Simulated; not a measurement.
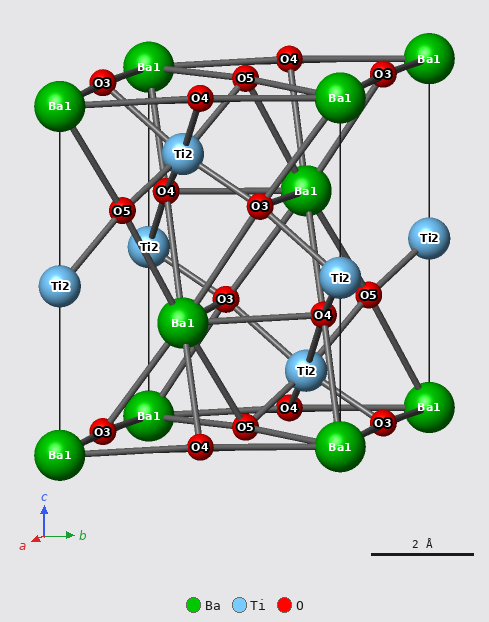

**Figure 1.** The input geometry (ball-and-stick view of the cell 3 times as large as that of the calculation, set on its symmetry axes, seen slightly off an axis; atoms are numbered from 1 in the order of the input).

**Geometry relaxation, with input and output: BaTiO$_{3}$ (part 1 of 2)**

- system: BaTiO$_{3}$ (5 atoms in the cell)
- method: DFT PBEsol, scalar-relativistic, plane waves, PAW, no spin polarisation

The structure derives from an entry of the Crystallography Open Database. Figures and captions count atoms from 1; the log counts them from 0 in places.

**Input**
```yaml
crystal:
  lattice:
    - [2.8273666084, 1.6323808724, 2.3183934932]
    - [-2.8273666084, 1.6323808724, 2.3183934932]
    - [0.0, -3.2647617449, 2.3183934932]
  atoms:
    - { symbol: Ba, position: [0.0, 0.0, 0.0] }
    - { symbol: Ti, position: [0.4845, 0.4845, 0.4845] }
    - { symbol: O, position: [0.5086, 0.5086, 0.0175] }
    - { symbol: O, position: [0.0175, 0.5086, 0.5086] }
    - { symbol: O, position: [0.5086, 0.0175, 0.5086] }
basis:
  ecutwfc: 420
kpoints:
  mp_grid: { grid: [9, 9, 9] }
hamiltonian:
  xc: pbesol
scf:
  occupations: { method: gaussian, width: 0.02 }
output:
  forces: true
  stress: true
  eigenvalues: true
relax:
  adjacent_minimum: "off"
  f_tol: 0.005
  max_steps: 80
  cell: { stress_tol: 0.05 }
```

Machine: 2 threads of AMD EPYC (Zen 3), 189 GiB of memory available, shared host.

Launch command:
```bash
dft run input.yaml --threads 2 --pin off --max-ram 5120MiB --backend cpu --events-out ev --progress --plain --runs-dir out
```

**Output**
```
Engine: dft, x86_64-unknown-linux-gnu
Pseudopotentials: kind: paw
Pseudopotential: Ba, paw, valence charge 10, recommended cutoff 420 eV (normal), Ba.paw
Pseudopotential: Ti, paw, valence charge 12, recommended cutoff 420 eV (normal), Ti.paw
Pseudopotential: O, paw, valence charge 6, recommended cutoff 420 eV (normal), O.paw
Functional definition: PBEsol
  exchange = pbesol_x
  correlation = pbesol_c
Crystal: 5 atoms, lattice volume = 64.201 Å³
Basis set: ecut = 420 eV, 1237 PW (Γ), exchange–correlation on 54×54×54 points (8 copies of the dense FFT grid, shifted against one another)
Bands: 25, of which v1, the nominal top of the filled ones, is band 20 counted from 1 (19 counted from 0)
Symmetry: 6 space group operations
Space group: R3m (ITA 160), of the structure as read, at distance tolerance 4.0e-5 Å
k-points: 85 of 729 (time reversal used)
Non-local potential: Ba, projectors of the file, l = 0: 3, l = 1: 2, l = 2: 2, l = 3: 2
Non-local potential: Ti, projectors of the file, l = 0: 3, l = 1: 2, l = 2: 3, l = 3: 1
Non-local potential: O, projectors of the file, l = 0: 2, l = 1: 2, l = 2: 1
PAW form: soft (Blöchl's): semilocal exchange-correlation on the pseudo side does not see the compensation charge
PAW frozen core: Ba, regenerated for the run's functional, and the local potential with it (the file was generated under x = pbe(κ = 0.804, μ = 0.2195149727645171), c = pbe(β = 0.06672455060314922))
PAW frozen core: Ti, regenerated for the run's functional, and the local potential with it (the file was generated under x = pbe(κ = 0.804, μ = 0.2195149727645171), c = pbe(β = 0.06672455060314922))
PAW frozen core: O, regenerated for the run's functional, and the local potential with it (the file was generated under x = pbe(κ = 0.804, μ = 0.2195149727645171), c = pbe(β = 0.06672455060314922))
PAW one-centre angular grid: Ba, 194 points (default); XC on 64 Gauss nodes
PAW one-centre angular grid: Ti, 590 points (default); XC on 64 Gauss nodes
PAW one-centre angular grid: O, 110 points (default); XC on 64 Gauss nodes
Initial density: superposition of atomic densities (neutral atoms: chi_scale 0, normalization atom), corrected by the library's trained network
Initial wavefunctions: pseudopotential atomic-orbital guess
Functional: x = pbesol(κ = 0.804, μ = 0.12345679012345678), c = pbesol(β = 0.046)
SCF iter   1: F=—  HF=-10027.513034 eV  |F-HF|=—  |Δ(HF+E_count)|=         —  Δρ=1.69e-2  dr2=1.58e-1  ethr=1.77e-3  ⟨swp⟩=6.3  Hψ=10807  notcnv=0
preconditioner: auto → Resta (q_TF=auto, 2.521 Å⁻¹)  ε∞=5.7  [insulator: Δε(μ)=2.256 eV  Ē_g=12.091 eV  σ=0.020 eV  W_gap=1.00  n_scr=18 (ndim 8)  ℏωp=26.2 eV  f_vac=0.000  D(μ)=0.00/eV (n_scr^D=0)  ε∞_Penn≈5.7]
SCF iter   2: F=—  HF=-10027.480442 eV  |F-HF|=—  |Δ(HF+E_count)|=   3.26e-2  Δρ=4.26e-3  dr2=1.39e-2  ethr=3.96e-4  ⟨swp⟩=2.5  Hψ=4033  notcnv=0  defer=85
SCF iter   3: F=—  HF=-10027.478795 eV  |F-HF|=—  |Δ(HF+E_count)|=   1.65e-3  Δρ=1.43e-3  dr2=1.58e-3  ethr=3.48e-5  ⟨swp⟩=2.0  Hψ=3178  notcnv=0  defer=85
SCF iter   4: F=—  HF=-10027.478596 eV  |F-HF|=—  |Δ(HF+E_count)|=   2.00e-4  Δρ=1.44e-4  dr2=1.26e-5  ethr=3.94e-6  ⟨swp⟩=2.0  Hψ=3893  notcnv=0  defer=85
SCF iter   5: F=—  HF=-10027.478351 eV  |F-HF|=—  |Δ(HF+E_count)|=   2.45e-4  Δρ=2.41e-5  dr2=3.98e-7  ethr=3.14e-8  ⟨swp⟩=2.1  Hψ=3674  notcnv=0  defer=85
SCF iter   6: F=-10027.478351 eV  HF=-10027.478351 eV  |F-HF|=1.06e-9  |Δ(HF+E_count)|=   1.15e-7  Δρ=5.93e-6  dr2=1.43e-8  ethr=2.50e-10  ⟨swp⟩=9.9  Hψ=11874  notcnv=0
SCF 1 converged in 6 iterations: F = -10027.478351 eV  dr2 = 1.43e-8
  greatest PAW one-centre occupation: 0.999 electrons in one spin orbital (limit 2), on the Ti atom at site 1 (counted from 0), in its partial waves of l = 0
relax step   1: F+E_penalty+E_count = -10027.47835077 eV  Δ(F+E_penalty+E_count) = +0.000e0 eV  max|allowed force component| = 1.442e-1 eV/Å  Δτ_max = 0.0000 Å  P = -1.248 GPa  Ω = 64.201 Å³  (6 SCF iters, dr2 threshold 1.00e-7 eV, accepted)
Crystal: 5 atoms, lattice volume = 63.602 Å³
Initial density: handed on by an earlier stage of this run
Initial wavefunctions: those handed on with the density
iter 1 solved again at ethr=4.13e-5 eV; its pass at ethr=3.10e-3 eV (dr2=1.65e-2 eV) is discarded
SCF iter   1: F=—  HF=-10027.484308 eV  |F-HF|=—  |Δ(HF+E_count)|=         —  Δρ=3.57e-3  dr2=1.72e-2  ethr=4.13e-5  ⟨swp⟩=1.6  Hψ=10230  notcnv=0
preconditioner: auto → Resta (q_TF=auto, 2.525 Å⁻¹)  ε∞=5.7  [insulator: Δε(μ)=2.464 eV  Ē_g=12.209 eV  σ=0.020 eV  W_gap=1.00  n_scr=18 (ndim 8)  ℏωp=26.3 eV  f_vac=0.000  D(μ)=0.00/eV (n_scr^D=0)  ε∞_Penn≈5.7]
SCF iter   2: F=—  HF=-10027.480317 eV  |F-HF|=—  |Δ(HF+E_count)|=   3.99e-3  Δρ=2.01e-3  dr2=5.82e-3  ethr=4.13e-5  ⟨swp⟩=2.0  Hψ=2816  notcnv=0
SCF iter   3: F=—  HF=-10027.478302 eV  |F-HF|=—  |Δ(HF+E_count)|=   2.02e-3  Δρ=3.54e-4  dr2=6.70e-5  ethr=1.46e-5  ⟨swp⟩=2.0  Hψ=3574  notcnv=0
SCF iter   4: F=—  HF=-10027.477982 eV  |F-HF|=—  |Δ(HF+E_count)|=   3.20e-4  Δρ=1.40e-4  dr2=9.01e-6  ethr=1.68e-7  ⟨swp⟩=2.2  Hψ=3783  notcnv=0
iter 5 did not close the SCF: its close was put off for the readings that it lacked (scf_convergence_deferred on its scf_iter line)
SCF iter   5: F=-10027.477983 eV  HF=-10027.477983 eV  |F-HF|=4.72e-8  |Δ(HF+E_count)|=   1.60e-6  Δρ=2.33e-5  dr2=2.53e-7  ethr=2.25e-8  ⟨swp⟩=2.4  Hψ=3360  notcnv=0
SCF iter   6: F=-10027.477983 eV  HF=-10027.477983 eV  |F-HF|=5.68e-10  |Δ(HF+E_count)|=   1.23e-7  Δρ=5.77e-6  dr2=1.58e-8  ethr=6.33e-10  ⟨swp⟩=3.5  Hψ=8269  notcnv=0
SCF 2 converged in 6 iterations: F = -10027.477983 eV  dr2 = 1.58e-8
relax step   2: F+E_penalty+E_count = -10027.47798347 eV  Δ(F+E_penalty+E_count) = +3.673e-4 eV  max|allowed force component| = 2.948e-1 eV/Å  Δτ_max = 0.0597 Å  P = +0.425 GPa  Ω = 63.602 Å³  energy of the carried Pulay correction = +2.223e-3 eV  (6 SCF iters, dr2 threshold 5.00e-7 eV, rejected (line search))
Crystal: 5 atoms, lattice volume = 63.628 Å³
iter 1 solved again at ethr=1.87e-5 eV; its pass at ethr=3.10e-3 eV (dr2=7.47e-3 eV) is discarded
SCF iter   1: F=—  HF=-10027.488133 eV  |F-HF|=—  |Δ(HF+E_count)|=         —  Δρ=2.59e-3  dr2=8.00e-3  ethr=1.87e-5  ⟨swp⟩=2.0  Hψ=10072  notcnv=0
preconditioner: auto → Resta (q_TF=auto, 2.525 Å⁻¹)  ε∞=5.7  [insulator: Δε(μ)=2.444 eV  Ē_g=12.178 eV  σ=0.020 eV  W_gap=1.00  n_scr=18 (ndim 8)  ℏωp=26.3 eV  f_vac=0.000  D(μ)=0.00/eV (n_scr^D=0)  ε∞_Penn≈5.7]
SCF iter   2: F=—  HF=-10027.486150 eV  |F-HF|=—  |Δ(HF+E_count)|=   1.98e-3  Δρ=1.43e-3  dr2=2.64e-3  ethr=1.87e-5  ⟨swp⟩=2.0  Hψ=2368  notcnv=0
SCF iter   3: F=—  HF=-10027.485215 eV  |F-HF|=—  |Δ(HF+E_count)|=   9.36e-4  Δρ=2.31e-4  dr2=3.06e-5  ethr=6.59e-6  ⟨swp⟩=2.0  Hψ=3333  notcnv=0
SCF iter   4: F=—  HF=-10027.484948 eV  |F-HF|=—  |Δ(HF+E_count)|=   2.67e-4  Δρ=4.92e-5  dr2=1.19e-6  ethr=7.65e-8  ⟨swp⟩=2.5  Hψ=3631  notcnv=0
SCF iter   5: F=—  HF=-10027.484948 eV  |F-HF|=—  |Δ(HF+E_count)|=   4.21e-7  Δρ=1.06e-5  dr2=4.57e-8  ethr=2.98e-9  ⟨swp⟩=2.1  Hψ=3631  notcnv=0
SCF iter   6: F=—  HF=-10027.484948 eV  |F-HF|=—  |Δ(HF+E_count)|=   3.40e-8  Δρ=2.37e-6  dr2=2.18e-9  ethr=1.14e-10  ⟨swp⟩=2.0  Hψ=3790  notcnv=0
SCF iter   7: F=—  HF=-10027.484948 eV  |F-HF|=—  |Δ(HF+E_count)|=   1.26e-9  Δρ=9.08e-7  dr2=3.77e-10  ethr=5.44e-12  ⟨swp⟩=2.0  Hψ=3670  notcnv=0
SCF iter   8: F=-10027.484948 eV  HF=-10027.484948 eV  |F-HF|=3.64e-12  |Δ(HF+E_count)|=  6.18e-11  Δρ=2.07e-7  dr2=2.44e-11  ethr=1.00e-12  ⟨swp⟩=4.2  Hψ=9462  notcnv=0
SCF 3 converged in 8 iterations: F = -10027.484948 eV  dr2 = 2.44e-11
relax step   3: F+E_penalty+E_count = -10027.48494842 eV  Δ(F+E_penalty+E_count) = -6.598e-3 eV  max|allowed force component| = 1.111e-1 eV/Å  Δτ_max = 0.0196 Å  P = +0.101 GPa  Ω = 63.628 Å³  energy of the carried Pulay correction = +2.127e-3 eV  (8 SCF iters, accepted)
Crystal: 5 atoms, lattice volume = 63.668 Å³
iter 1 solved again at ethr=4.27e-7 eV; its pass at ethr=3.10e-3 eV (dr2=1.71e-4 eV) is discarded
SCF iter   1: F=—  HF=-10027.485455 eV  |F-HF|=—  |Δ(HF+E_count)|=         —  Δρ=5.78e-4  dr2=1.83e-4  ethr=4.27e-7  ⟨swp⟩=2.1  Hψ=10019  notcnv=0
preconditioner: auto → Resta (q_TF=auto, 2.525 Å⁻¹)  ε∞=5.7  [insulator: Δε(μ)=2.433 eV  Ē_g=12.181 eV  σ=0.020 eV  W_gap=1.00  n_scr=18 (ndim 8)  ℏωp=26.3 eV  f_vac=0.000  D(μ)=0.00/eV (n_scr^D=0)  ε∞_Penn≈5.7]
SCF iter   2: F=—  HF=-10027.485126 eV  |F-HF|=—  |Δ(HF+E_count)|=   3.29e-4  Δρ=2.85e-4  dr2=4.79e-5  ethr=4.27e-7  ⟨swp⟩=2.3  Hψ=3177  notcnv=0
SCF iter   3: F=—  HF=-10027.485111 eV  |F-HF|=—  |Δ(HF+E_count)|=   1.53e-5  Δρ=3.39e-5  dr2=7.12e-7  ethr=1.20e-7  ⟨swp⟩=2.0  Hψ=3145  notcnv=0
iter 4 did not close the SCF: its close was put off for the readings that it lacked (scf_convergence_deferred on its scf_iter line)
SCF iter   4: F=-10027.485110 eV  HF=-10027.485110 eV  |F-HF|=2.29e-8  |Δ(HF+E_count)|=   6.07e-8  Δρ=1.05e-5  dr2=6.72e-8  ethr=1.78e-9  ⟨swp⟩=2.1  Hψ=3693  notcnv=0
iter 5 did not close the SCF: its close was put off for the readings that it lacked (scf_convergence_deferred on its scf_iter line)
SCF iter   5: F=-10027.485110 eV  HF=-10027.485110 eV  |F-HF|=9.39e-10  |Δ(HF+E_count)|=   3.61e-9  Δρ=3.31e-6  dr2=4.56e-9  ethr=1.68e-10  ⟨swp⟩=2.4  Hψ=3493  notcnv=0
SCF iter   6: F=-10027.485110 eV  HF=-10027.485110 eV  |F-HF|=7.28e-11  |Δ(HF+E_count)|=  8.79e-10  Δρ=7.32e-7  dr2=2.44e-10  ethr=1.14e-11  ⟨swp⟩=2.2  Hψ=6341  notcnv=0
SCF 4 converged in 6 iterations: F = -10027.485110 eV  dr2 = 2.44e-10
relax step   4: F+E_penalty+E_count = -10027.48511049 eV  Δ(F+E_penalty+E_count) = -1.621e-4 eV  max|allowed force component| = 5.694e-2 eV/Å  Δτ_max = 0.0046 Å  P = +0.010 GPa  Ω = 63.668 Å³  energy of the carried Pulay correction = +1.978e-3 eV  (6 SCF iters, dr2 threshold 5.00e-7 eV, accepted)
Crystal: 5 atoms, lattice volume = 63.443 Å³
iter 1 solved again at ethr=2.29e-5 eV; its pass at ethr=3.10e-3 eV (dr2=9.18e-3 eV) is discarded
SCF iter   1: F=—  HF=-10027.487133 eV  |F-HF|=—  |Δ(HF+E_count)|=         —  Δρ=3.87e-3  dr2=9.52e-3  ethr=2.29e-5  ⟨swp⟩=1.5  Hψ=9550  notcnv=0
preconditioner: auto → Resta (q_TF=auto, 2.526 Å⁻¹)  ε∞=5.7  [insulator: Δε(μ)=2.293 eV  Ē_g=12.159 eV  σ=0.020 eV  W_gap=1.00  n_scr=18 (ndim 8)  ℏωp=26.4 eV  f_vac=0.000  D(μ)=0.00/eV (n_scr^D=0)  ε∞_Penn≈5.7]
SCF iter   2: F=—  HF=-10027.485522 eV  |F-HF|=—  |Δ(HF+E_count)|=   1.61e-3  Δρ=2.11e-3  dr2=3.09e-3  ethr=2.29e-5  ⟨swp⟩=2.1  Hψ=2571  notcnv=0
SCF iter   3: F=—  HF=-10027.484816 eV  |F-HF|=—  |Δ(HF+E_count)|=   7.06e-4  Δρ=1.79e-4  dr2=1.65e-5  ethr=7.73e-6  ⟨swp⟩=2.1  Hψ=3308  notcnv=0
SCF iter   4: F=—  HF=-10027.484525 eV  |F-HF|=—  |Δ(HF+E_count)|=   2.91e-4  Δρ=6.55e-5  dr2=1.59e-6  ethr=4.13e-8  ⟨swp⟩=2.0  Hψ=3825  notcnv=0
iter 5 did not close the SCF: its close was put off for the readings that it lacked (scf_convergence_deferred on its scf_iter line)
SCF iter   5: F=-10027.484525 eV  HF=-10027.484525 eV  |F-HF|=3.28e-8  |Δ(HF+E_count)|=   5.01e-8  Δρ=1.29e-5  dr2=1.17e-7  ethr=3.96e-9  ⟨swp⟩=2.0  Hψ=3732  notcnv=0
SCF iter   6: F=-10027.484525 eV  HF=-10027.484525 eV  |F-HF|=3.42e-9  |Δ(HF+E_count)|=   4.75e-9  Δρ=4.33e-6  dr2=8.02e-9  ethr=2.93e-10  ⟨swp⟩=3.2  Hψ=8291  notcnv=0
the search or the solves at the SCF's close seem to have found levels that the self-consistency loop had missed (the run counts 2). By its estimate they hold under 1e-12 electrons; where the run keeps them, the occupations were computed again with them
SCF 5 converged in 6 iterations: F = -10027.484525 eV  dr2 = 8.02e-9
relax step   5: F+E_penalty+E_count = -10027.48452491 eV  Δ(F+E_penalty+E_count) = +5.856e-4 eV  max|allowed force component| = 1.336e-1 eV/Å  Δτ_max = 0.0261 Å  P = -0.443 GPa  Ω = 63.443 Å³  energy of the carried Pulay correction = +2.817e-3 eV  (6 SCF iters, dr2 threshold 2.03e-7 eV, rejected (line search))
Crystal: 5 atoms, lattice volume = 63.467 Å³
iter 1 solved again at ethr=6.27e-6 eV; its pass at ethr=3.10e-3 eV (dr2=2.51e-3 eV) is discarded
SCF iter   1: F=—  HF=-10027.487392 eV  |F-HF|=—  |Δ(HF+E_count)|=         —  Δρ=1.98e-3  dr2=2.56e-3  ethr=6.27e-6  ⟨swp⟩=2.4  Hψ=11007  notcnv=0
preconditioner: auto → Resta (q_TF=auto, 2.526 Å⁻¹)  ε∞=5.7  [insulator: Δε(μ)=2.313 eV  Ē_g=12.123 eV  σ=0.020 eV  W_gap=1.00  n_scr=18 (ndim 8)  ℏωp=26.4 eV  f_vac=0.000  D(μ)=0.00/eV (n_scr^D=0)  ε∞_Penn≈5.7]
SCF iter   2: F=—  HF=-10027.486927 eV  |F-HF|=—  |Δ(HF+E_count)|=   4.65e-4  Δρ=1.06e-3  dr2=7.93e-4  ethr=6.27e-6  ⟨swp⟩=2.0  Hψ=2548  notcnv=0
SCF iter   3: F=—  HF=-10027.486730 eV  |F-HF|=—  |Δ(HF+E_count)|=   1.98e-4  Δρ=1.18e-4  dr2=9.96e-6  ethr=1.98e-6  ⟨swp⟩=2.5  Hψ=3197  notcnv=0
SCF iter   4: F=—  HF=-10027.486443 eV  |F-HF|=—  |Δ(HF+E_count)|=   2.87e-4  Δρ=4.57e-5  dr2=1.07e-6  ethr=2.49e-8  ⟨swp⟩=2.0  Hψ=3815  notcnv=0
SCF iter   5: F=—  HF=-10027.486442 eV  |F-HF|=—  |Δ(HF+E_count)|=   8.52e-7  Δρ=1.05e-5  dr2=4.36e-8  ethr=2.67e-9  ⟨swp⟩=2.3  Hψ=3650  notcnv=0
SCF iter   6: F=—  HF=-10027.486442 eV  |F-HF|=—  |Δ(HF+E_count)|=   1.06e-8  Δρ=1.77e-6  dr2=1.84e-9  ethr=1.09e-10  ⟨swp⟩=2.4  Hψ=3751  notcnv=0
SCF iter   7: F=—  HF=-10027.486442 eV  |F-HF|=—  |Δ(HF+E_count)|=  2.33e-10  Δρ=5.25e-7  dr2=1.57e-10  ethr=4.60e-12  ⟨swp⟩=2.9  Hψ=3820  notcnv=0
SCF iter   8: F=-10027.486442 eV  HF=-10027.486442 eV  |F-HF|=1.82e-12  |Δ(HF+E_count)|=  9.09e-12  Δρ=1.06e-7  dr2=5.35e-12  ethr=1.00e-12  ⟨swp⟩=5.0  Hψ=7945  notcnv=0
SCF 6 converged in 8 iterations: F = -10027.486442 eV  dr2 = 5.35e-12
relax step   6: F+E_penalty+E_count = -10027.48644178 eV  Δ(F+E_penalty+E_count) = -1.331e-3 eV  max|allowed force component| = 1.414e-2 eV/Å  Δτ_max = 0.0116 Å  P = -0.012 GPa  Ω = 63.467 Å³  energy of the carried Pulay correction = +2.728e-3 eV  (8 SCF iters, accepted)
Crystal: 5 atoms, lattice volume = 63.500 Å³
iter 1 solved again at ethr=1.68e-7 eV; its pass at ethr=3.10e-3 eV (dr2=6.73e-5 eV) is discarded
SCF iter   1: F=—  HF=-10027.486669 eV  |F-HF|=—  |Δ(HF+E_count)|=         —  Δρ=3.53e-4  dr2=7.33e-5  ethr=1.68e-7  ⟨swp⟩=2.1  Hψ=10876  notcnv=0
preconditioner: auto → Resta (q_TF=auto, 2.526 Å⁻¹)  ε∞=5.7  [insulator: Δε(μ)=2.350 eV  Ē_g=12.150 eV  σ=0.020 eV  W_gap=1.00  n_scr=18 (ndim 8)  ℏωp=26.4 eV  f_vac=0.000  D(μ)=0.00/eV (n_scr^D=0)  ε∞_Penn≈5.7]
SCF iter   2: F=—  HF=-10027.486373 eV  |F-HF|=—  |Δ(HF+E_count)|=   2.95e-4  Δρ=1.93e-4  dr2=2.46e-5  ethr=1.68e-7  ⟨swp⟩=1.0  Hψ=2129  notcnv=0
SCF iter   3: F=—  HF=-10027.486368 eV  |F-HF|=—  |Δ(HF+E_count)|=   5.22e-6  Δρ=2.04e-5  dr2=2.96e-7  ethr=6.14e-8  ⟨swp⟩=2.2  Hψ=3817  notcnv=0
SCF iter   4: F=—  HF=-10027.486366 eV  |F-HF|=—  |Δ(HF+E_count)|=   2.34e-6  Δρ=8.13e-6  dr2=3.03e-8  ethr=7.40e-10  ⟨swp⟩=2.2  Hψ=3346  notcnv=0
iter 5 did not close the SCF: its close was put off for the readings that it lacked (scf_convergence_deferred on its scf_iter line)
SCF iter   5: F=-10027.486366 eV  HF=-10027.486366 eV  |F-HF|=5.18e-10  |Δ(HF+E_count)|=   2.27e-9  Δρ=2.04e-6  dr2=2.51e-9  ethr=7.58e-11  ⟨swp⟩=2.1  Hψ=3610  notcnv=0
SCF iter   6: F=-10027.486366 eV  HF=-10027.486366 eV  |F-HF|=2.36e-11  |Δ(HF+E_count)|=  2.58e-10  Δρ=4.34e-7  dr2=9.16e-11  ethr=6.27e-12  ⟨swp⟩=2.9  Hψ=7068  notcnv=0
SCF 7 converged in 6 iterations: F = -10027.486366 eV  dr2 = 9.16e-11
relax step   7: F+E_penalty+E_count = -10027.48636569 eV  Δ(F+E_penalty+E_count) = +7.609e-5 eV  max|allowed force component| = 3.399e-3 eV/Å  Δτ_max = 0.0023 Å  P = -0.010 GPa  Ω = 63.500 Å³  energy of the carried Pulay correction = +2.605e-3 eV  (6 SCF iters, dr2 threshold 1.52e-8 eV, accepted)
Initial wavefunctions: pseudopotential atomic-orbital guess (no wavefunctions were taken with the density)
iter 1 solved again at ethr=2.03e-8 eV; its pass at ethr=3.10e-3 eV (dr2=8.10e-6 eV) is discarded
SCF iter   1: F=—  HF=-10027.484126 eV  |F-HF|=—  |Δ(HF+E_count)|=         —  Δρ=9.05e-5  dr2=7.42e-7  ethr=2.03e-8  ⟨swp⟩=3.5  Hψ=17350  notcnv=0
preconditioner: auto → Resta (q_TF=auto, 2.526 Å⁻¹)  ε∞=5.7  [insulator: Δε(μ)=2.355 eV  Ē_g=12.154 eV  σ=0.020 eV  W_gap=1.00  n_scr=18 (ndim 8)  ℏωp=26.4 eV  f_vac=0.000  D(μ)=0.00/eV (n_scr^D=0)  ε∞_Penn≈5.7]
SCF iter   2: F=—  HF=-10027.483844 eV  |F-HF|=—  |Δ(HF+E_count)|=   2.82e-4  Δρ=4.43e-5  dr2=1.63e-7  ethr=1.86e-9  ⟨swp⟩=2.4  Hψ=3856  notcnv=0
SCF iter   3: F=—  HF=-10027.483844 eV  |F-HF|=—  |Δ(HF+E_count)|=   2.57e-7  Δρ=8.17e-6  dr2=7.83e-9  ethr=4.09e-10  ⟨swp⟩=2.0  Hψ=3033  notcnv=0
SCF iter   4: F=—  HF=-10027.483844 eV  |F-HF|=—  |Δ(HF+E_count)|=   9.45e-9  Δρ=9.00e-7  dr2=1.91e-10  ethr=1.96e-11  ⟨swp⟩=2.0  Hψ=3651  notcnv=0
iter 5 did not close the SCF: its close was put off for the readings that it lacked (scf_convergence_deferred on its scf_iter line)
SCF iter   5: F=-10027.483844 eV  HF=-10027.483844 eV  |F-HF|=5.46e-12  |Δ(HF+E_count)|=  4.18e-11  Δρ=1.97e-7  dr2=1.94e-11  ethr=1.00e-12  ⟨swp⟩=2.2  Hψ=3581  notcnv=0
SCF iter   6: F=-10027.483844 eV  HF=-10027.483844 eV  |F-HF|=7.28e-12  |Δ(HF+E_count)|=    0.00e0  Δρ=4.23e-8  dr2=1.17e-12  ethr=1.00e-12  ⟨swp⟩=3.2  Hψ=7744  notcnv=0
SCF 8 converged in 6 iterations: F = -10027.483844 eV  dr2 = 1.17e-12
```
